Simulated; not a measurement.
**Single-point calculation, with input and output: GaN (part 1 of 3)**

GaN (slab, 32 atoms in the cell), computed with DFT PBE+D3(BJ), scalar-relativistic, plane waves, PAW, no spin polarisation.

The structure derives from an entry of the Crystallography Open Database. It belongs to a series of runs on one base structure; here: the slab at its places in the relaxed adsorbed structure. Figures and captions count atoms from 1; the log counts them from 0 in places.

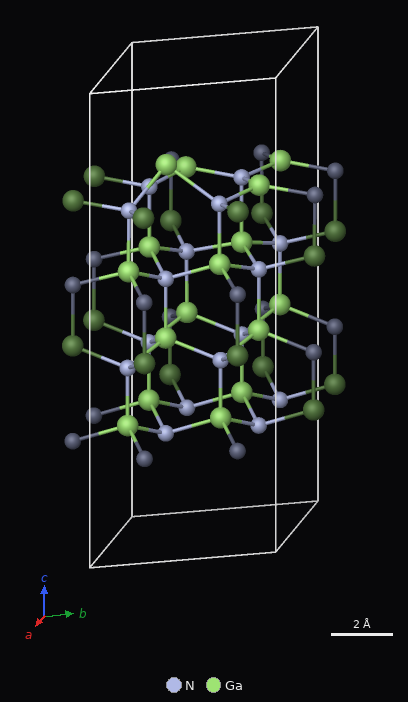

*The structure (ball-and-stick view of the cell of the calculation, with the vacuum cut short, seen slightly off an axis; neighbours outside the cell are drawn fainter). An atom can appear more than once, as a periodic image.*

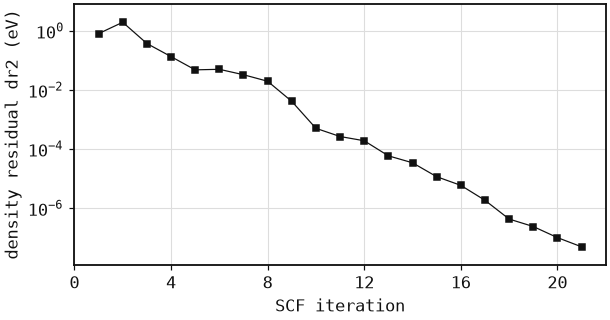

*Convergence of the self-consistent field: density residual dr2 against the SCF iteration.*

The residual comes down, with one marked jump up, by a factor of about 2.5, at step 2.

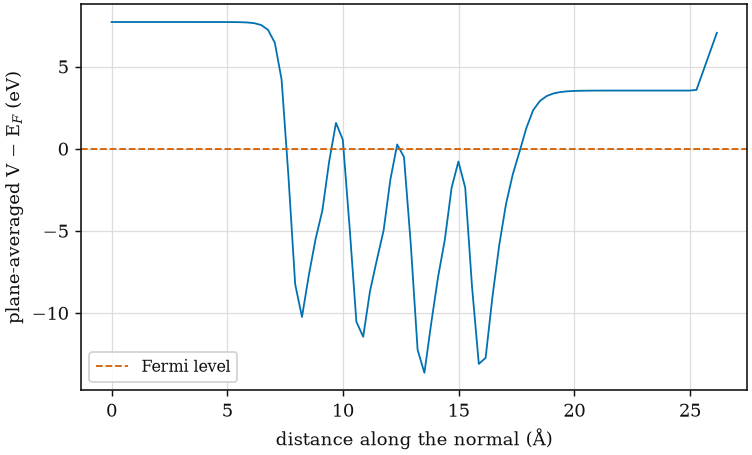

*Plane average of the electrostatic potential energy of an electron across the cell, from the Fermi level.*

The vacuum level lies 3.54 eV above the Fermi level on the upper side and 7.71 eV on the lower.

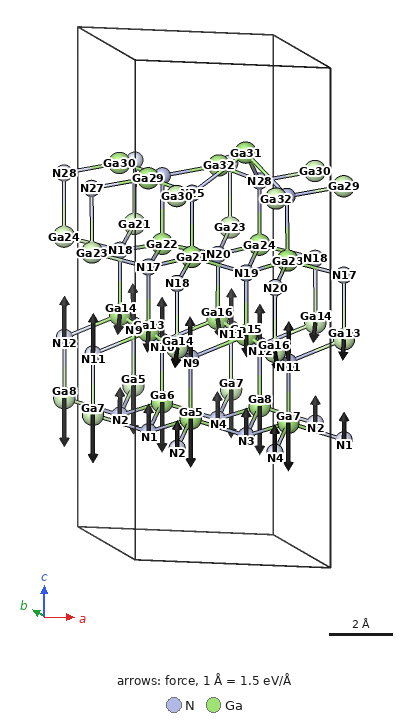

*Forces on the atoms as black arrows (ball-and-stick view of the cell of the calculation, with the vacuum cut short, seen slightly off an axis; neighbours outside the cell are drawn fainter; atoms are numbered from 1 in the order of the input); the smallest are left out.*

The largest act on Ga6 (2.46 eV/Å); Ga5, Ga8 (2.38 eV/Å); Ga7 (2.37 eV/Å); N10 (2.18 eV/Å), among others. The geometry is not a stationary point of this energy.

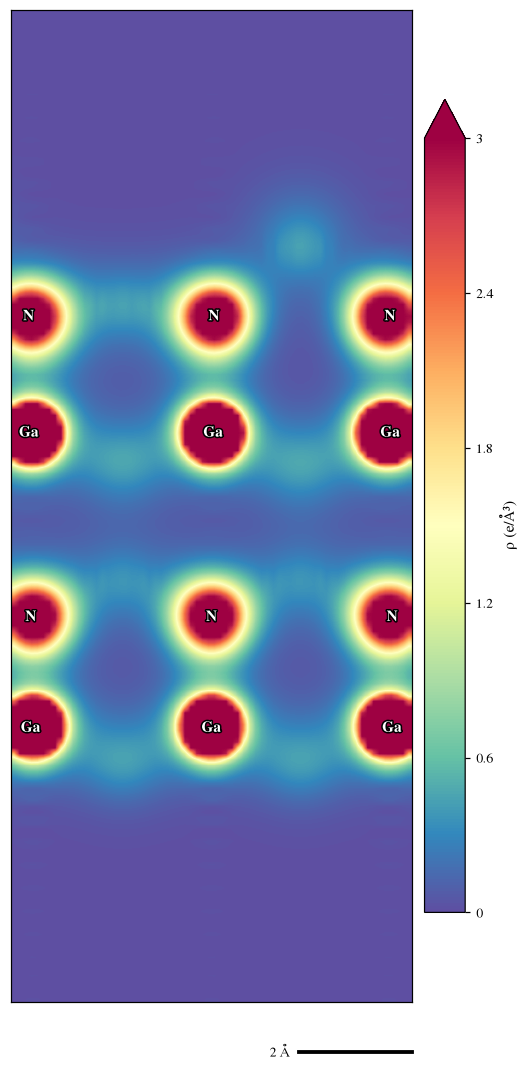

*Valence charge density (pseudo) on the (11̄0) plane of the calculation cell, a cut from vacuum to vacuum.*

Atoms in the plane: Ga and N. Ga–N (1.96 Å): the density is about 0.71 e/Å³ at the midpoint. Ga–N (2.06 Å): ρ is about 0.56 e/Å³ halfway. The density dies away to nearly zero in the vacuum. The fields are those of the smooth PAW valence density.

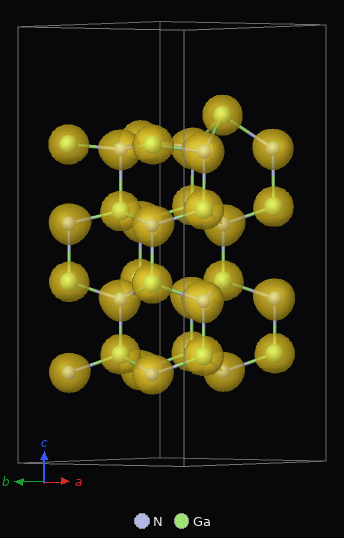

*Isosurface of the valence electron density at 1 e/Å³ (yellow), seen at an oblique angle. Sticks mark near contacts.*

At this value the density breaks into separate islands; it holds about 70 % of the electrons treated as valence (semicore included). It is pinched off along the Ga–N (1.87 Å), Ga–N (1.94 Å), Ga–N (2.01 Å) and Ga–N (2.06 Å) contacts. On the grid the lowest density along these lines, outside the cores, is 0.85 e/Å³ (Ga–N, 1.87 Å), 0.74 e/Å³ (Ga–N, 1.94 Å), 0.64 e/Å³ (Ga–N, 2.01 Å) and 0.56 e/Å³ (Ga–N, 2.06 Å).

The input and output of the run follow.

Input
```yaml
crystal:
  lattice:
    - [6.3931260411, 0.0, 0.0]
    - [-3.1965630206, 5.5366095612, 0.0]
    - [0.0, 0.0, 26.4554792754]
  atoms:
    - { symbol: "N", position: [0.1666666667, 0.3333333333, 0.302394824] }
    - { symbol: "N", position: [0.1666666667, 0.8333333333, 0.302394824] }
    - { symbol: "N", position: [0.6666666667, 0.3333333333, 0.302394824] }
    - { symbol: "N", position: [0.6666666667, 0.8333333333, 0.302394824] }
    - { symbol: Ga, position: [0.3333333333, 0.1666666667, 0.3266855475] }
    - { symbol: Ga, position: [0.3333333333, 0.6666666667, 0.3266855475] }
    - { symbol: Ga, position: [0.8333333333, 0.1666666667, 0.3266855475] }
    - { symbol: Ga, position: [0.8333333333, 0.6666666667, 0.3266855475] }
    - { symbol: "N", position: [0.3333333333, 0.1666666667, 0.4008351315] }
    - { symbol: "N", position: [0.3333333333, 0.6666666667, 0.4008351315] }
    - { symbol: "N", position: [0.8333333333, 0.1666666667, 0.4008351315] }
    - { symbol: "N", position: [0.8333333333, 0.6666666667, 0.4008351315] }
    - { symbol: Ga, position: [0.1666666667, 0.3333333333, 0.4251258549] }
    - { symbol: Ga, position: [0.1666666667, 0.8333333333, 0.4251258549] }
    - { symbol: Ga, position: [0.6666666667, 0.3333333333, 0.4251258549] }
    - { symbol: Ga, position: [0.6666666667, 0.8333333333, 0.4251258549] }
    - { symbol: "N", position: [0.1651928903, 0.3312453795, 0.5034871862] }
    - { symbol: "N", position: [0.1662404263, 0.8339429798, 0.5037108535] }
    - { symbol: "N", position: [0.6667275783, 0.3333953936, 0.5011577454] }
    - { symbol: "N", position: [0.668922806, 0.8349170453, 0.50349604] }
    - { symbol: Ga, position: [0.3398556217, 0.1703654756, 0.5240999649] }
    - { symbol: Ga, position: [0.3340515828, 0.6661375994, 0.5200170205] }
    - { symbol: Ga, position: [0.8298722482, 0.1702571211, 0.5245134887] }
    - { symbol: Ga, position: [0.8298193945, 0.6602565161, 0.5241123497] }
    - { symbol: "N", position: [0.3422158713, 0.1713020801, 0.6019131292] }
    - { symbol: "N", position: [0.3346101674, 0.6659600781, 0.6031815804] }
    - { symbol: "N", position: [0.8279061166, 0.1725240687, 0.6027839804] }
    - { symbol: "N", position: [0.8293682857, 0.6583253366, 0.6019114696] }
    - { symbol: Ga, position: [0.1630441068, 0.3268353513, 0.6121375025] }
    - { symbol: Ga, position: [0.1649149382, 0.8357750691, 0.6102324967] }
    - { symbol: Ga, position: [0.6643728717, 0.3362033478, 0.6479812446] }
    - { symbol: Ga, position: [0.6737675924, 0.8374093082, 0.6121456058] }
basis:
  ecutwfc: 420
kpoints:
  mp_grid: { grid: [3, 3, 1] }
hamiltonian:
  xc: pbe
  dispersion: d3bj
scf:
  occupations: { method: gaussian, width: 0.05 }
output:
  forces: true
  eigenvalues: true
  write_density: true
  volumetric_format: npy
efield:
  axis: 3
  dipole_correction: true
  ramp_width: 0.04
```

Run as:
```bash
dft run input.yaml --threads 4 --pin off --max-ram 10240MiB --backend cpu --events-out ev --progress --plain --runs-dir out
```

The program's output
```
Engine: dft, aarch64-unknown-linux-gnu
Pseudopotentials: kind: paw
Pseudopotential: N, paw, valence charge 5, recommended cutoff 420 eV (normal), N.paw
Pseudopotential: Ga, paw, valence charge 13, recommended cutoff 420 eV (normal), Ga.paw
Functional definition: PBE
  parameter kappa = 0.804
  parameter beta = 0.06672455060314922
  exchange = pbe_x(kappa = kappa, mu = beta*pi^2/3)
  correlation = pbe_c(beta = beta)
Crystal: 32 atoms, lattice volume = 936.425 Å³
Basis set: ecut = 420 eV, 18341 PW (Γ), exchange–correlation on 90×90×360 points (8 copies of the dense FFT grid, shifted against one another)
Bands: 176, of which v1, the nominal top of the filled ones, is band 144 counted from 1 (143 counted from 0)
Symmetry: 1 space group operations
Space group: P1 (ITA 1), of the structure as read, at distance tolerance 9.8e-5 Å
k-points: 5 of 9 (time reversal used)
Non-local potential: N, projectors of the file, l = 0: 2, l = 1: 2, l = 2: 1
Non-local potential: Ga, projectors of the file, l = 0: 2, l = 1: 2, l = 2: 3, l = 3: 1
PAW form: soft (Blöchl's): semilocal exchange-correlation on the pseudo side does not see the compensation charge
PAW one-centre angular grid: N, 110 points (default); XC on 64 Gauss nodes
PAW one-centre angular grid: Ga, 590 points (default); XC on 64 Gauss nodes
Initial density: superposition of atomic densities (neutral atoms: chi_scale 0, normalization atom), corrected by the library's trained network
Initial wavefunctions: pseudopotential atomic-orbital guess
Functional: x = pbe(κ = 0.804, μ = 0.2195149727645171), c = pbe(β = 0.06672455060314922)
```

Run time: the PBE+D3(BJ) single point behind this (32 atoms in its input) took 58 s of wall time on 4 threads of Arm Neoverse V2, with a peak memory of 3 GiB. The host was shared with other jobs. The program was a development build.
